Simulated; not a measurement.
## Two runs on Ti

System: Ti (Fm-3m, 2 atoms in the cell).
Method of run 1: DFT, PBEsol, plane waves, PAW, spin-polarised.

The structure derives from an entry of the Crystallography Open Database. Text and figures count atoms from 1; the logs count them from 0 in places.

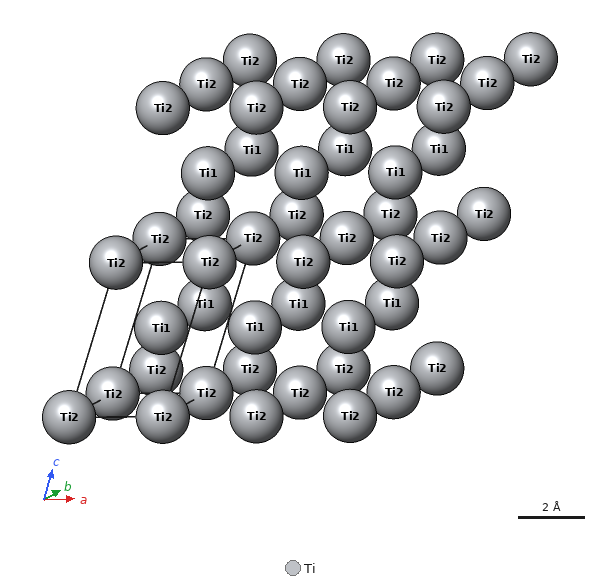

The structure as given in the input (spheres-only view of the cell of the calculation, repeated 3 × 2 × 2, seen at an oblique angle; atoms are numbered from 1 in the order of the input). An atom can appear more than once, as a periodic image.

Input file, run 1:
```yaml
crystal:
  lattice:
    - [0.0, -2.0279211515, -2.0279211515]
    - [-2.0279211515, 0.0, -2.0279211515]
    - [2.0279211515, 2.0279211515, -4.0558423031]
  atoms:
    - { symbol: Ti, position: [0.5, 0.5, 0.5], spin: 0.2 }
    - { symbol: Ti, position: [0.0, 0.0, 0.0], spin: 0.2 }
basis:
  ecutwfc: 420
kpoints:
  mp_grid: { grid: [24, 24, 24] }
hamiltonian:
  xc: pbesol
scf:
  occupations: { method: gaussian, width: 0.15 }
output:
  forces: true
  eigenvalues: true
  stress: true
magnetization:
  spin_polarized: true
```

Command:
```bash
dft run input.yaml --threads 2 --pin off --max-ram 5120MiB --backend cpu --events-out ev --progress --plain --runs-dir out
```

Hardware: 2 threads of AMD EPYC (Zen 5), 32 GiB of memory available, shared host.

Output, shortened to warnings, some set-up lines, iterations and results (run 1):
```
WARN: the starting moments were not kept: the SCF closed with an absolute magnetisation of 5.3e-7 μB, where they sum to 0.4 μB in size (2 sites). That is at most 0.1 of that sum. Measured as dr2_m measures the in/out step, that magnetisation stands 2.8e-14 eV from none, at or under the dr2_threshold of 1.0e-7 eV: it is no larger than a step whose dr2_m would equal this threshold. The system may …
Basis set: ecut = 420 eV, 663 PW (Γ), exchange–correlation on 40×40×72 points (8 copies of the dense FFT grid, shifted against one another)
Symmetry: 24 space group operations
k-points: 1313 of 13824
Initial density: superposition of atomic densities (chi_scale 0.1, normalization cell)
[...]
SCF iter   1: F=—  HF=-4948.421371 eV  |F-HF|=—  |Δ(HF+E_count)|=         —  Δρ=3.96e-2 (↑3.96e-2 ↓2.39e-2)  dr2=1.35e0  dr2_m=2.82e-2  M=0.074 μB ∫|m|=0.075 μB  β_m=0.30  …
SCF iter   2: F=—  HF=-4947.815935 eV  |F-HF|=—  |Δ(HF+E_count)|=   6.05e-1  Δρ=2.48e-2 (↑2.48e-2 ↓1.43e-2)  dr2=5.18e-1  dr2_m=1.45e-2  M=0.069 μB ∫|m|=0.069 μB  β_m=0.52  …
SCF iter   3: F=—  HF=-4947.617525 eV  |F-HF|=—  |Δ(HF+E_count)|=   1.98e-1  Δρ=4.44e-3 (↑2.82e-3 ↓4.44e-3)  dr2=5.30e-3  dr2_m=1.11e-3  M=0.042 μB ∫|m|=0.042 μB  β_m=0.69  …
SCF iter   4: F=—  HF=-4947.694715 eV  |F-HF|=—  |Δ(HF+E_count)|=   7.72e-2  Δρ=8.19e-4 (↑8.13e-4 ↓8.19e-4)  dr2=2.38e-5  dr2_m=1.86e-4  M=0.022 μB ∫|m|=0.022 μB  β_m=0.84  …
SCF iter   5: F=—  HF=-4947.699387 eV  |F-HF|=—  |Δ(HF+E_count)|=   4.67e-3  Δρ=5.19e-4 (↑2.20e-4 ↓5.19e-4)  dr2=1.41e-4  dr2_m=1.80e-5  M=0.010 μB ∫|m|=0.010 μB  β_m=0.92  …
SCF iter   6: F=—  HF=-4947.699507 eV  |F-HF|=—  |Δ(HF+E_count)|=   1.21e-4  Δρ=1.44e-4 (↑1.44e-4 ↓7.91e-5)  dr2=1.32e-5  dr2_m=1.17e-6  M=0.003 μB ∫|m|=0.003 μB  β_m=0.96  …
SCF iter   7: F=—  HF=-4947.699510 eV  |F-HF|=—  |Δ(HF+E_count)|=   2.67e-6  Δρ=4.18e-5 (↑4.18e-5 ↓2.53e-5)  dr2=4.29e-7  dr2_m=2.72e-7  M=0.002 μB ∫|m|=0.002 μB  β_m=0.98  …
SCF iter   8: F=—  HF=-4947.699510 eV  |F-HF|=—  |Δ(HF+E_count)|=   1.50e-7  Δρ=5.98e-6 (↑5.98e-6 ↓3.88e-6)  dr2=9.50e-9  dr2_m=5.80e-9  M=0.000 μB ∫|m|=0.000 μB  β_m=0.99  …
SCF iter   9: F=—  HF=-4947.699510 eV  |F-HF|=—  |Δ(HF+E_count)|=   7.06e-9  Δρ=3.06e-7 (↑3.06e-7 ↓2.17e-7)  dr2=2.43e-11  dr2_m=1.64e-11  M=0.000 μB ∫|m|=0.000 μB  β_m=0.97  …
SCF iter  10: F=-4947.699510 eV  HF=-4947.699510 eV  |F-HF|=1.82e-12  |Δ(HF+E_count)|=  2.55e-11  Δρ=1.60e-8 (↑1.54e-8 ↓1.60e-8)  dr2=1.71e-13  dr2_m=1.68e-14  M=0.000 μB …
SCF 1 converged in 10 iterations: F = -4947.699510 eV  dr2 = 1.71e-13
the search or the solves at the SCF's close seem to have found levels that the self-consistency loop had missed (the run counts 9). By its estimate they hold under 1e-12 electrons; where the run keeps them, the occupations were computed again with them
WARN: the starting moments were not kept: the SCF closed with an absolute magnetisation of 5.3e-7 μB, where they sum to 0.4 μB in size (2 sites). That is at most 0.1 of that sum. Measured as dr2_m measures the in/out step, that magnetisation stands 2.8e-14 eV from none, at or under the …
SCF converged after 10 iterations
Magnetization: 0.0000 μB (12.0000 up, 12.0000 down)
Absolute magnetization: 0.0000 μB (∫|ρ↑−ρ↓|, with the PAW one-centre terms)
Spin contamination: 0.0000 ħ² per cell (⟨S²⟩ above its minimum at these occupations)
Per-site moments (μB) at R_I (Å): [(1.6425352387797575e-7, 1.1830143582982577), (1.6425352394791542e-7, 1.1830143582982577)]
Free energy (F): -4947.699510 eV
Harris-Foulkes:  -4947.699510 eV  (|F-HF|=1.82e-12)
Internal energy: -4947.662144 eV  (E = F + TS)
E sigma→0 (E₀):  -4947.680827 eV
Entropy (-TS):   -0.037366 eV (-18.683 meV/atom)
Fermi energy:    13.786370 eV
--- Per-component energies (eV) ---
  E_band       = -298.324403
  E_kinetic    = 546.572060
[...]
```

The input of run 2 differs as follows (lines with − go, lines with + come):
```diff
-    - { symbol: Ti, position: [0.5, 0.5, 0.5], spin: 0.2 }
-    - { symbol: Ti, position: [0.0, 0.0, 0.0], spin: 0.2 }
+    - { symbol: Ti, position: [0.5, 0.5, 0.5] }
+    - { symbol: Ti, position: [0.0, 0.0, 0.0] }
-magnetization:
-  spin_polarized: true
```

What does this change do to the results?

The energy is the same within 0.01 meV per atom. The SCF takes 6 iterations against 10. On the same kind of shared host run 2 took about 0.25 times as long. The two runs start from different initial densities, which also moves the count.

Output, shortened to warnings, some set-up lines, iterations and results (run 2):
```
Basis set: ecut = 420 eV, 663 PW (Γ), exchange–correlation on 40×40×72 points (8 copies of the dense FFT grid, shifted against one another)
Symmetry: 24 space group operations
k-points: 1313 of 13824
Initial density: superposition of atomic densities (neutral atoms: chi_scale 0, normalization atom), corrected by the library's trained network
[...]
SCF iter   1: F=—  HF=-4947.703340 eV  |F-HF|=—  |Δ(HF+E_count)|=         —  Δρ=6.86e-3  dr2=1.16e-2  ethr=1.77e-3  ⟨swp⟩=3.4  Hψ=84173  notcnv=0
SCF iter   2: F=—  HF=-4947.700108 eV  |F-HF|=—  |Δ(HF+E_count)|=   3.23e-3  Δρ=3.17e-3  dr2=2.44e-3  ethr=4.84e-5  ⟨swp⟩=1.4  Hψ=33431  notcnv=0
SCF iter   3: F=—  HF=-4947.699510 eV  |F-HF|=—  |Δ(HF+E_count)|=   5.98e-4  Δρ=2.84e-4  dr2=8.76e-6  ethr=1.02e-5  ⟨swp⟩=3.0  Hψ=38669  notcnv=0
SCF iter   4: F=—  HF=-4947.699510 eV  |F-HF|=—  |Δ(HF+E_count)|=   1.15e-7  Δρ=2.57e-5  dr2=1.16e-7  ethr=3.65e-8  ⟨swp⟩=2.6  Hψ=34131  notcnv=0
SCF iter   5: F=-4947.699510 eV  HF=-4947.699510 eV  |F-HF|=8.59e-10  |Δ(HF+E_count)|=   1.01e-7  Δρ=2.70e-6  dr2=1.29e-9  ethr=4.82e-10  ⟨swp⟩=2.2  Hψ=29160  notcnv=0
SCF iter   6: F=-4947.699510 eV  HF=-4947.699510 eV  |F-HF|=7.09e-11  |Δ(HF+E_count)|=  4.47e-10  Δρ=6.88e-7  dr2=9.48e-11  ethr=5.39e-12  ⟨swp⟩=1.0  Hψ=62903  notcnv=0
SCF 1 converged in 6 iterations: F = -4947.699510 eV  dr2 = 9.48e-11
SCF converged after 6 iterations
Free energy (F): -4947.699510 eV
Harris-Foulkes:  -4947.699510 eV  (|F-HF|=7.09e-11)
Internal energy: -4947.662144 eV  (E = F + TS)
E sigma→0 (E₀):  -4947.680827 eV
Entropy (-TS):   -0.037366 eV (-18.683 meV/atom)
Fermi energy:    13.786370 eV
--- Per-component energies (eV) ---
  E_band       = -298.324375
  E_kinetic    = 546.572052
  E_local      = -1581.990529  (includes V_loc(G=0)·N_el)
  E_nonlocal   = 19.041078
  E_hartree    = 651.610642
  E_xc         = -193.875995
  E_vxc        = -243.646834  (∫ρ·V_xc dr)
  E_paw        = -2045.288129  (= ΣΔE_a)
  E_vpaw       = -341.521690  (= ΣTr[D̂ρ^β])
  E_aug_tail   = 0.000219  (compensation charges beyond the density's cutoff)
  E_ewald      = -2344.010251
  E_core_change = 0.278769  (= ΣΔE_core)
  E_smearing   = -0.037366  (= −TS)
  E_closure    = 0.000000  (closes the sum)
  Σ components = -4947.699510   (vs F -4947.699510, Δ=0.00e0)
--- Forces (eV/Å), atoms counted from 1 ---
  atom   1  Ti     0.00000000     0.00000000     0.00000000
  atom   2  Ti     0.00000000    -0.00000000    -0.00000000
  max |Σ_I F_I| component: 1.84e-30 eV/Å
--- Stress (GPa, compression-positive) ---
        0.073974      -0.000759       0.000759
       -0.000759       0.073974       0.000759
        0.000759       0.000759       0.073974
  P = ⅓ Tr σ = 0.0740 GPa (0.740 kbar)
```

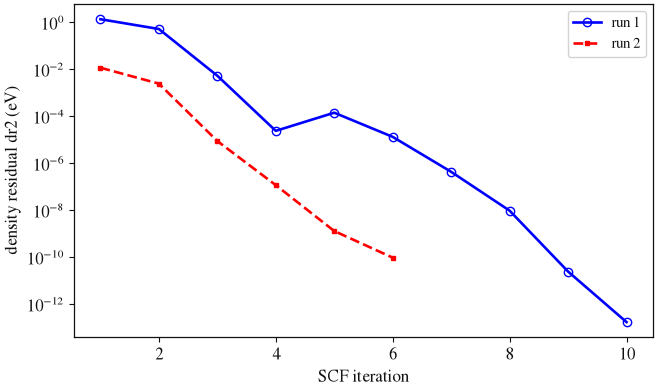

Convergence of the two runs: density residual dr2 against the SCF iteration. Run 1 takes 10 iterations in all, and run 2 takes 6.

The two runs side by side:

| quantity | run 1 | run 2 |
| --- | --- | --- |
| outcome | converged | converged |
| free energy per atom (eV) | −2473.8498 | −2473.8498 |
| energy per atom, smearing taken to zero (eV) | −2473.8404 | −2473.8404 |
| gap on the mesh (eV) | 0.00 | 0.00 |
| net moment of the cell (μB) | 0.00 | – |
| absolute moment of the cell (μB) | 0.00 | – |
| pressure (GPa) | 0.07 | 0.07 |
| largest force (eV/Å) | 0.000 | 0.000 |
| SCF iterations | 10 | 6 |
| irreducible k-points | 1313 | 1313 |
| plane waves at Γ | 663 | 663 |
| wall time (shared host) | 21 s | 5.3 s |

For run 1: Warnings: starting moments were lost or changed.
